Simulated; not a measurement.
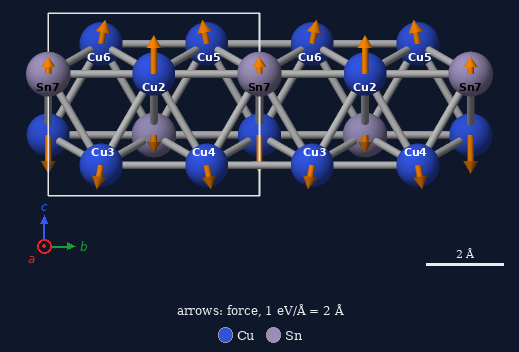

Starting geometry of crystalline Cu3Sn (set up in Pmmn) with the computed forces as orange arrows. A ball-and-stick model of the cell of the calculation, repeated 1 × 2 × 1 with one cell outlined, seen along the a axis.

Case: relaxed functional: PBEsol.

These are results of DFT PBEsol, scalar-relativistic, plane waves, PAW, not measurements. Set-up: plane-wave cutoff 420 eV; k-point mesh 8 × 8 × 8; occupations gaussian; smearing width 0.1 eV; no spin polarisation; cell and atoms relaxed; force threshold 0.01 eV/Å; at most 60 steps.

Question: What follows when this structure is relaxed?

Answer: It isn't relaxed: the largest force vector, on Cu atoms, is 0.51 eV/Å. The final displacements follow the starting forces only in part (cosine between the two patterns 0.78). The largest moves relative to the cell, 0.18 Å, are those of Cu atoms. By element the largest moves are Cu 0.18 Å, Sn 0.06 Å. The volume changes by −1.5 %, with a 4.320 → 4.237 Å (−1.9 %), b 5.490 → 5.444 Å (−0.8 %), c 4.740 → 4.798 Å (+1.2 %). Some distances before and after: Cu–Cu 2.739 → 2.980 Å, Cu–Cu 2.739 → 2.562 Å, Cu–Cu 2.678 → 2.582 Å, Cu–Cu 2.745 → 2.681 Å. The space group stays Pmmn (No. 59). Over 5 accepted moves (6 points after the start) the energy falls by 0.130 eV per cell of the calculation. The largest force component goes from 0.51 to 0.0025 eV/Å. The pressure goes from −2.25 to 0.00 GPa. At 1 point the geometry stayed and the basis and grid were re-selected for the new cell (energy shift of 1.2 meV per cell of the calculation at most each time).

Timing: the PBEsol cell relaxation behind this (8 atoms in its input) needed 12 min on 2 threads of Arm Neoverse N1, with a peak memory of 1.1 GiB. The command was `dft run input.yaml --threads 2 --pin off --max-ram 5120MiB --backend cpu --events-out ev --progress --plain --runs-dir out`. The host was shared with other jobs. The program was a development build.
